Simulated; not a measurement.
Mo7S17 (charge +1): geometry relaxation (part 1 of 4)

- system: Mo7S17 (defect cell, 24 atoms in the cell, total charge +1)
- method: DFT PBE+D3(BJ), scalar-relativistic, plane waves, PAW, spin-polarised

The structure derives from a Materials Project entry. It belongs to a series of runs on one base structure; here: S on a Mo site (d), charge +1, atoms relaxed at the host's cell. Figures and captions count atoms from 1; the log counts them from 0 in places.

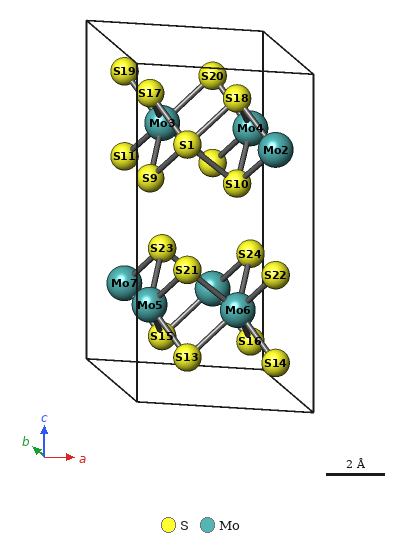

**Figure 1.** The input geometry (ball-and-stick view of the cell of the calculation, seen slightly off an axis; atoms are numbered from 1 in the order of the input). An atom can appear more than once, as a periodic image.

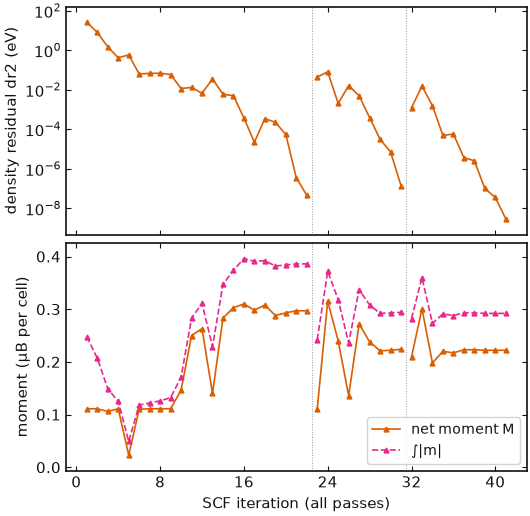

**Figure 2.** Convergence of the self-consistent field: density residual dr2 and magnetic moment against the SCF iteration. The dotted lines part the SCF passes of the relaxation: geometry steps, rejected trials and re-solves on a re-selected basis. The passes take 22, 9 and 10 iterations. The net moment goes from 0.1 to 0.2 μB per cell.

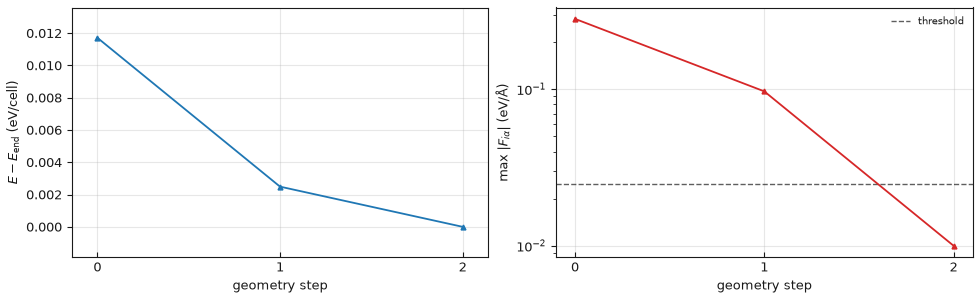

**Figure 3.** Progress of the relaxation, step by step (the first geometry is step 0 here and step 1 in the log). The largest moves, 0.014 Å, are those of Mo2, Mo3 and Mo4. Largest moves by element: Mo 0.014 Å, S 0.013 Å. The cell doesn't change. Among the contacts that change: S1–S10 2.348 → 2.359 Å, Mo2–S10 2.381 → 2.372 Å, Mo2–S12 2.395 → 2.401 Å. After 2 geometry steps the energy has fallen by 11.7 meV per cell of the calculation. Largest force component: 0.28 eV/Å at the start, 0.01 eV/Å at the end. (Atoms are counted from 1 in the order of the input.)

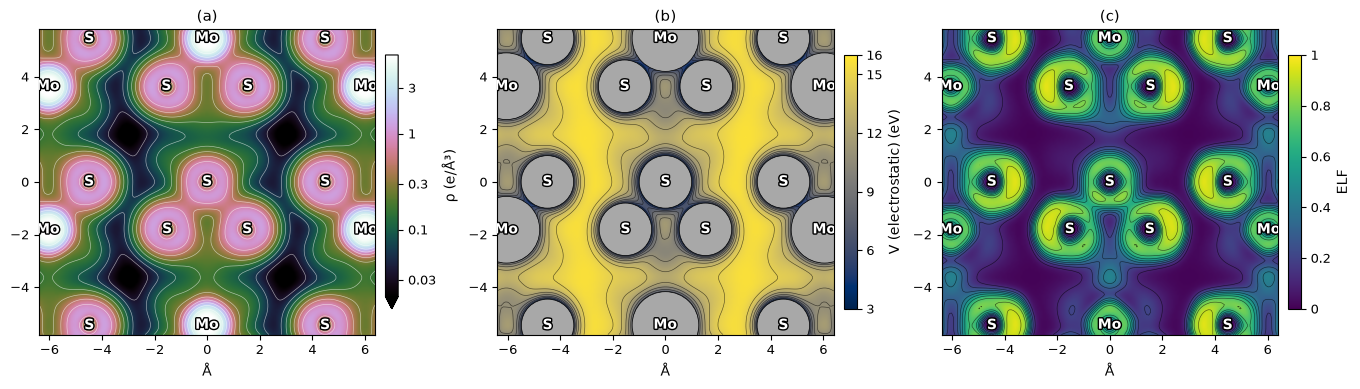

**Figure 4.** (a) valence charge density (pseudo); (b) electrostatic potential energy of an electron; (c) ELF on the (110) plane of the calculation cell. Grey discs, where drawn, cover atomic cores. The section cuts through S and Mo sites. S–S (2.36 Å): ρ is about 0.59 e/Å³ halfway; the ELF peaks at about 0.85 between the atoms (a shared electron pair). Mo–S (2.40 Å): the density is about 0.6 e/Å³ at the midpoint; the ELF is about 0.45 at the midpoint. Away from the nuclei the density in this plane falls to 0.02 e/Å³ at its lowest. The strong features right at Mo lie inside the PAW spheres (semicore, d or f shells) and say nothing about bonding. Outside the cores the potential energy rises away from the atoms and is highest about 2.2 Å from the nearest atoms; outside the discs it spans about 12 eV, and its zero is arbitrary. The plotted fields are those of the smooth pseudo-waves, so they aren't physical inside the PAW spheres.

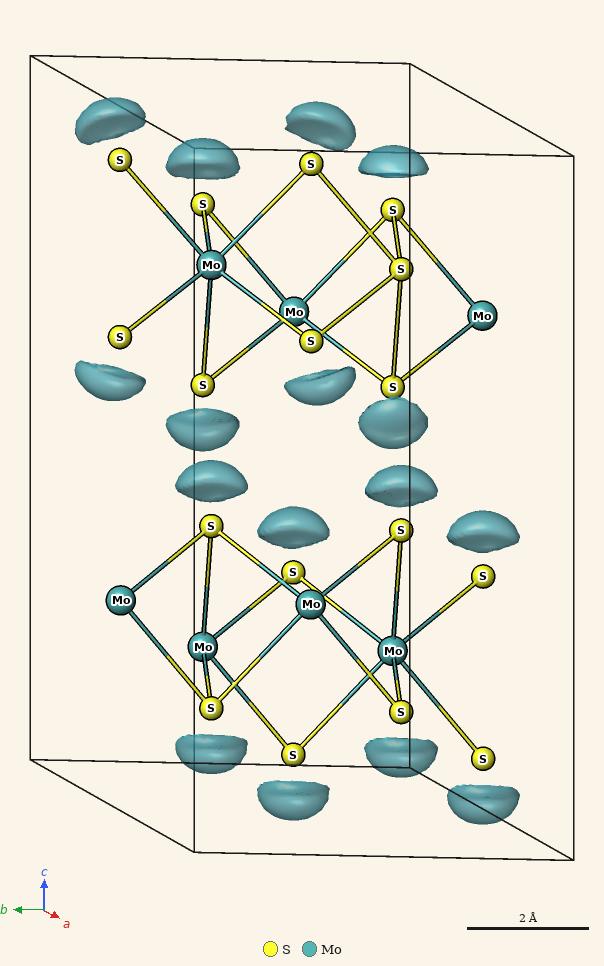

**Figure 5.** Isosurface of the electron localisation function at 0.9 (cyan), seen at an oblique angle. Core shells and regions of very low density are left out. Sticks mark near contacts. The outline is the calculation cell. Profiles from the grid: S–S (2.36 Å): the ELF peaks at about 0.85 between the atoms (localised, shared-pair bonding). Mo–S (2.37 Å): the ELF is about 0.45 at the midpoint.

The input that produced these results follows, with the program's output.

## Input
```yaml
crystal:
  lattice:
    - [3.1492766197, -5.4547071124, 0.0]
    - [-6.2985532394, -1.0e-10, 0.0]
    - [0.0, 0.0, -12.0928266346]
  atoms:
    - { symbol: S, position: [0.3333333333, 0.1666666667, 0.75], spin: 0.143 }
    - { symbol: Mo, position: [0.8333035486, 0.1666070971, 0.75] }
    - { symbol: Mo, position: [0.3333929029, 0.6666964514, 0.75] }
    - { symbol: Mo, position: [0.8333035486, 0.6666964514, 0.75] }
    - { symbol: Mo, position: [0.1666780266, 0.3333219734, 0.25] }
    - { symbol: Mo, position: [0.6666439467, 0.3333219734, 0.25] }
    - { symbol: Mo, position: [0.1666780266, 0.8333560533, 0.25] }
    - { symbol: Mo, position: [0.6666666667, 0.8333333333, 0.25] }
    - { symbol: S, position: [0.1692508429, 0.3307491571, 0.6242988723], spin: 0.143 }
    - { symbol: S, position: [0.6614983142, 0.3307491571, 0.6242988723], spin: 0.143 }
    - { symbol: S, position: [0.1692508429, 0.8385016858, 0.6242988723], spin: 0.143 }
    - { symbol: S, position: [0.6666666667, 0.8333333333, 0.6210987293] }
    - { symbol: S, position: [0.3333333333, 0.1666666667, 0.1206318221] }
    - { symbol: S, position: [0.8335144604, 0.1670289209, 0.1203238622] }
    - { symbol: S, position: [0.3329710791, 0.6664855396, 0.1203238622] }
    - { symbol: S, position: [0.8335144604, 0.6664855396, 0.1203238622] }
    - { symbol: S, position: [0.1692508429, 0.3307491571, 0.8757011277], spin: 0.143 }
    - { symbol: S, position: [0.6614983142, 0.3307491571, 0.8757011277], spin: 0.143 }
    - { symbol: S, position: [0.1692508429, 0.8385016858, 0.8757011277], spin: 0.143 }
    - { symbol: S, position: [0.6666666667, 0.8333333333, 0.8789012707] }
    - { symbol: S, position: [0.3333333333, 0.1666666667, 0.3793681779] }
    - { symbol: S, position: [0.8335144604, 0.1670289209, 0.3796761378] }
    - { symbol: S, position: [0.3329710791, 0.6664855396, 0.3796761378] }
    - { symbol: S, position: [0.8335144604, 0.6664855396, 0.3796761378] }
  host:
    lattice:
      - [3.1492766197, 0.0, 0.0]
      - [-1.5746383099, 2.7273535562, 0.0]
      - [0.0, 0.0, 12.0928266346]
    atoms:
      - { symbol: Mo, position: [0.6666666667, 0.3333333333, 0.25] }
      - { symbol: Mo, position: [0.3333333333, 0.6666666667, 0.75] }
      - { symbol: S, position: [0.3333333333, 0.6666666667, 0.3794859648] }
      - { symbol: S, position: [0.6666666667, 0.3333333333, 0.8794859648] }
      - { symbol: S, position: [0.3333333333, 0.6666666667, 0.1205140352] }
      - { symbol: S, position: [0.6666666667, 0.3333333333, 0.6205140351] }
total_charge: 1
basis:
  ecutwfc: 420
  xc_grid: 2
kpoints:
  mp_grid: { grid: [3, 3, 2], shift: [0.0, 0.0, 0.5] }
hamiltonian:
  xc: pbe
  dispersion: d3bj
scf:
  occupations: { method: gaussian, width: 0.01 }
output:
  forces: true
  stress: false
  eigenvalues: true
  populations: true
  charged_corrections:
    defect_position: [0.33333333, 0.16666667, 0.75]
    epsilon: [[15.7271, 0.0, 0.0], [0.0, 15.7271, 0.0], [0.0, 0.0, 7.2062]]
  write_density: true
  write_potential: true
  elf: true
  volumetric_format: npy
magnetization:
  spin_polarized: true
relax:
  adjacent_minimum: "off"
  f_tol: 0.025
  max_steps: 45
```

Launched with:
```bash
dft run input.yaml --threads 4 --pin off --max-ram 10240MiB --backend cpu --events-out ev --progress --plain --runs-dir out
```

## What the program printed
```
Engine: dft, x86_64-unknown-linux-gnu
Pseudopotentials: kind: paw
Pseudopotential: S, paw, valence charge 6, recommended cutoff 420 eV (normal), S.paw
Pseudopotential: Mo, paw, valence charge 14, recommended cutoff 420 eV (normal), Mo.paw
Functional definition: PBE
  parameter kappa = 0.804
  parameter beta = 0.06672455060314922
  exchange = pbe_x(kappa = kappa, mu = beta*pi^2/3)
  correlation = pbe_c(beta = beta)
Crystal: 24 atoms, lattice volume = 415.470 Å³
Basis set: ecut = 420 eV, 8129 PW (Γ), exchange–correlation on 90×90×162 points (8 copies of the dense FFT grid, shifted against one another)
Bands: 125, of which v1, the nominal top of the filled ones, is band 100 counted from 1 (99 counted from 0)
Symmetry: 12 space group operations
Space group: P-6m2 (ITA 187), of the structure as read, at distance tolerance 7.5e-5 Å
Magnetic group: BNS 187.209 (UNI 1439), of the structure as read, at distance tolerance 7.5e-5 Å
k-points: 3 of 18 (time reversal used)
Non-local potential: S, projectors of the file, l = 0: 2, l = 1: 2, l = 2: 2
Non-local potential: Mo, projectors of the file, l = 0: 3, l = 1: 2, l = 2: 2, l = 3: 1
PAW form: soft (Blöchl's): semilocal exchange-correlation on the pseudo side does not see the compensation charge
PAW one-centre angular grid: S, 110 points (default); XC on 64 Gauss nodes
PAW one-centre angular grid: Mo, 590 points (default); XC on 64 Gauss nodes
Starting moments: Σ|m| = 1.001 μB on 7 of 24 sites
Initial wavefunctions: pseudopotential atomic-orbital guess
Functional: x = pbe(κ = 0.804, μ = 0.2195149727645171), c = pbe(β = 0.06672455060314922)
```

Cost: the PBE+D3(BJ) relaxation behind this (24 atoms in its input) took 46 s of wall time on 4 threads of AMD EPYC 7R43 (Zen 3), with a peak memory of 1.4 GiB. The machine was shared with other jobs. The program was a development build.
